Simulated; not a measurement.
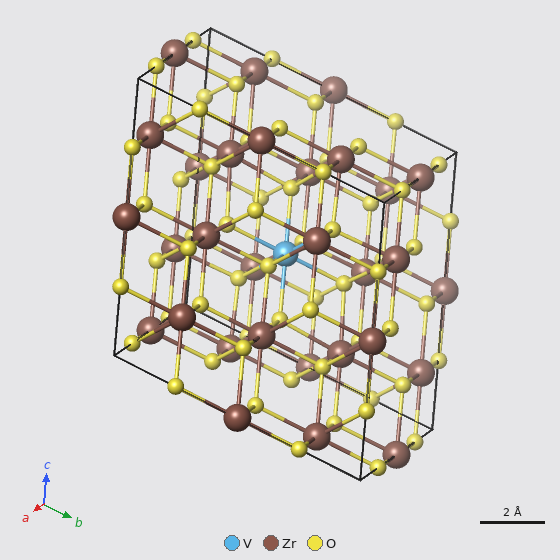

Structure drawing (ball-and-stick), viewed slightly off an axis. Thin lines show the supercell, with boundary atoms drawn in all their periodic places. The host is ZrO$_{2}$, in a cell of 48 sites, and the cell carries a charge of +1.

> What defect is present?

Vanadium on a zirconium site (a substitutional impurity). It is bonded to eight O in a cubic arrangement at about 2.1 Å. Some metal-metal contacts may not be counted.

All computed values are from DFT PBE, scalar-relativistic, plane waves, PAW. Settings: plane waves up to 420 eV, 2×2×2 k-mesh, Gaussian smearing of 0.01 eV, collinear spins.

> Does the defect leave unpaired spin?

No net moment in this solution.

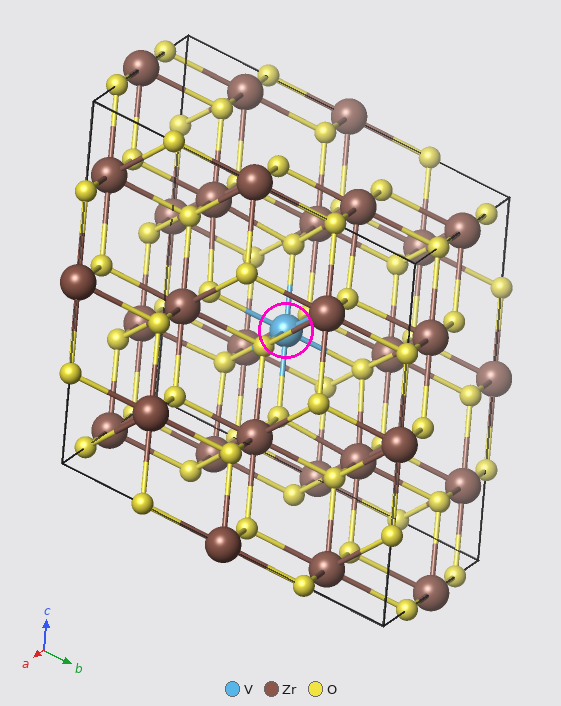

The same cell with a ring at the defect's site.

The atoms were relaxed in the host's cell with the program, DFT PBE, scalar-relativistic, plane waves, PAW.

A run of the PBE relaxation behind this (48 atoms in its input) needed 48 s (wall time) on 4 threads of Arm Neoverse V1, with a peak memory of 2.3 GiB. The machine was shared, so the time is rough. The program was a development build.
